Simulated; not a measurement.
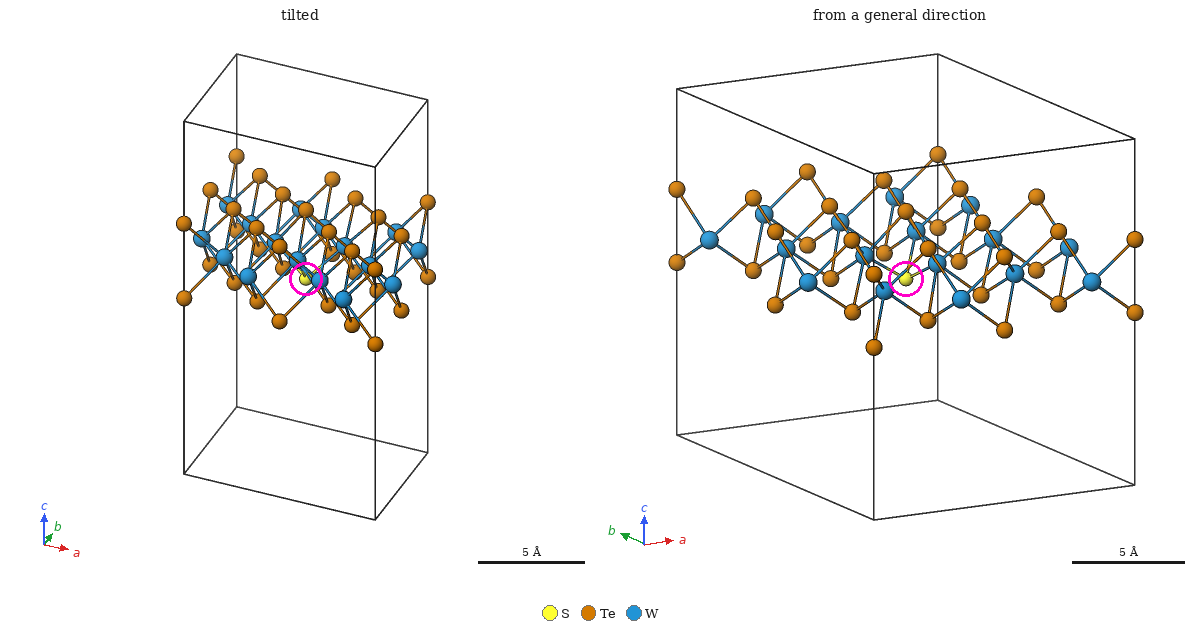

The structure above is drawn in ball-and-stick style and viewed slightly off an axis and from a general direction. The supercell is outlined; an atom on or near a face, edge or corner is repeated at each equivalent position. The host is Te2W, in a cell of 36 sites, and the cell is neutral. A ring marks the defect's site.

Question: Describe the defect.

Answer: Sulfur on a tellurium site (a substitutional impurity). It is bonded to three W in a trigonal pyramidal arrangement at about 2.4 Å. Some metal-metal contacts may not be counted.

The atoms were relaxed in the host's cell with the program, DFT PBE+D3(BJ), scalar-relativistic, plane waves, PAW.

The PBE+D3(BJ) relaxation behind this needed 7.6 min (wall time) on 4 threads of Intel Xeon 6975P-C (Granite Rapids). Shared machine; development build.
